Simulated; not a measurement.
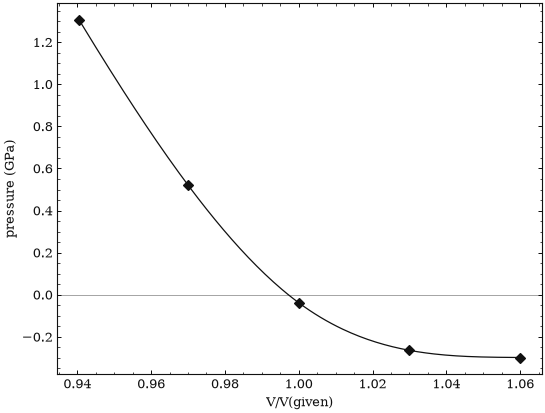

The picture above shows the pressure against V/V(given).

Method: periodic Kohn-Sham DFT of a crystal at fixed atoms, scaled to the stated factor times the given cell; pressure positive in compression. Level: PBE, no spin-orbit coupling.

For which of these solids was it computed?
A. MgAu, Pm-3m (No. 221), 17.5 Å³/atom
B. HgPt, P4/mmm (No. 123), 18.2 Å³/atom
C. Hg, Pm-3m (No. 221), 29.6 Å³/atom

Answer. C, Hg: pressure from −0.298 GPa to 1.305 GPa. The others give: HgPt, pressure from −7.1 GPa to 6.9 GPa; MgAu, pressure from −0.742 GPa to 6.832 GPa.

For Hg, limits of the calculation: no spin-orbit coupling on heavy atoms.

For HgPt, limits of the calculation: field gradient without spin-orbit coupling on heavy atoms; no gap: field gradients move with the k mesh; no spin-orbit coupling on heavy atoms; shape and atomic fractions are frozen while scaling, which makes layered, chain and framework solids too stiff.

For MgAu, limits of the calculation: no spin-orbit coupling on heavy atoms.

Run times: 15 timed runs behind this took 2.4 to 13 s of wall time each (median 4.2 s), on one thread of various Arm Neoverse and Intel Xeon processors. The hosts were shared with other jobs. The program was a development build.
